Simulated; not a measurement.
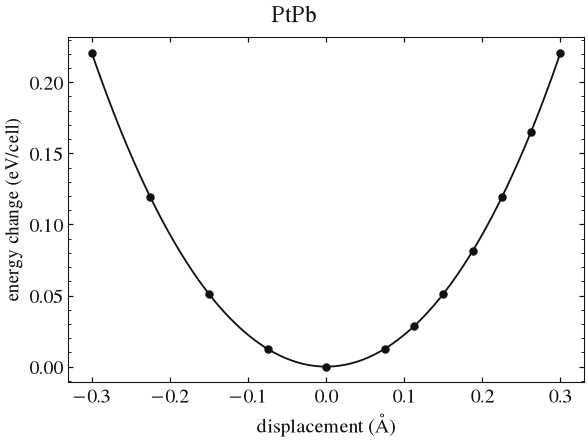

The plot gives the computed energy change against displacement for PtPb, space group P6_3/mmc (No. 194).

The given structure:
```xyz
4
Lattice="3.7431 0.0000 0.0000 -1.8716 3.2416 0.0000 0.0000 0.0000 7.2661" Properties=species:S:1:pos:R:3 pbc="T T T"
Pt    0.0000    2.1611    1.8165
Pt    1.8716    1.0805    5.4496
Pb    0.0000    0.0000    0.0000
Pb    0.0000    0.0000    3.6331
```

Method: one atom of a crystal moved along a line, all else fixed, by plane-wave density functional theory with PAW datasets, free energies less that of the undisturbed cell, pressure positive in compression; scalar-relativistic. Level: PBEsol, no spin polarisation.

| setting | value |
| --- | --- |
| wave cutoff | 420 eV |
| k mesh | 12×12×8 |
| occupations | Gaussian |
| smearing width | 0.15 eV |
| k shift | (0, 0, 0) (mesh steps) |
| start | relaxed |
| moved atom | 1 |
| direction | (0, 0, 1) (Cartesian unit vector) |

The points at displacement −0.225, −0.075, 0.15 and 0.3 follow from computed ones by symmetry.

From this curve and the settings, what does the calculation give for the force along the direction (sum over moved atoms) and pressure at the same points?

The force along the direction (sum over moved atoms) falls from 1.60 eV/Å at displacement −0.3000 Å to −1.60 eV/Å at 0.3000 Å, and changes sign near 0.000 Å. The pressure goes from 2.440 GPa at displacement −0.3000 Å to 2.440 GPa at 0.3000 Å, not monotonically, with a low of −0.032 GPa at 0.0000 Å.

| displacement (Å) | force along the direction (sum over moved atoms) (eV/Å) | pressure (GPa) |
| --- | --- | --- |
| −0.3000 | 1.60 | 2.440 |
| −0.2250 | 1.12 | 1.355 |
| −0.1500 | 0.70 | 0.584 |
| −0.0750 | 0.34 | 0.122 |
| 0.0000 | 0.00 | −0.032 |
| 0.0750 | −0.34 | 0.122 |
| 0.1125 | −0.51 | 0.314 |
| 0.1500 | −0.70 | 0.584 |
| 0.1875 | −0.90 | 0.931 |
| 0.2250 | −1.12 | 1.355 |
| 0.2625 | −1.35 | 1.858 |
| 0.3000 | −1.60 | 2.440 |

Cost: 8 of the runs behind this (PBEsol single point; inputs of 4 atoms) took 19 to 33 s of wall time each (median 32 s), on one thread of Arm Neoverse V2. Launch command: `dft run input.yaml --threads 1 --pin off --max-ram 2560MiB --backend cpu --events-out ev --progress --plain --runs-dir out`. The hosts were shared with other jobs. The program was a development build.
